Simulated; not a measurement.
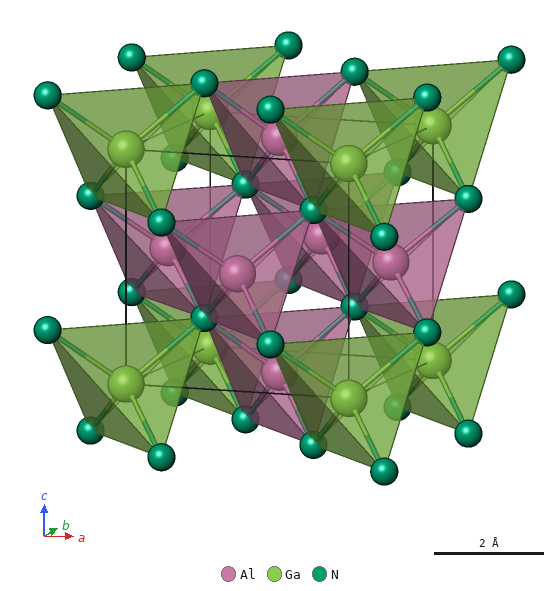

This is crystalline Al$_{3}$GaN$_{4}$ (set up in P-43m). A polyhedral model of the cell of the calculation, seen slightly off an axis.

Computed with an electronic-structure code, DFT PBEsol, scalar-relativistic, plane waves, PAW. (plane-wave cutoff 420 eV; k-point mesh 6 × 6 × 6; occupations gaussian; smearing width 0.02 eV; no spin polarisation)

Now this is done to it. The crystal is put under a hydrostatic pressure of 5 GPa. Cell and atoms are relaxed at that pressure.

Q: What is the effect?

A: The energy rises by 4.0 meV per atom. Pressure: 0.0 GPa before, 5.1 GPa after. Cell: a = b = c 4.407 → 4.371 Å (−0.8 %). Volume −2.4 %. The atoms keep their places relative to the cell (all moves are under 0.005 Å). Some distances before and after: Ga–N 1.949 → 1.933 Å, Al–N 1.895 → 1.880 Å. The space group stays P-43m (No. 215).

Of two of the runs behind this (inputs of 8 atoms), the shorter took 4.9 s of wall time and the longer 12 s, on 2 threads of Arm Neoverse V1 or Arm Neoverse V2. Of these: PBEsol cell relaxation, 12 s. The hosts were shared, and the program was a development build.
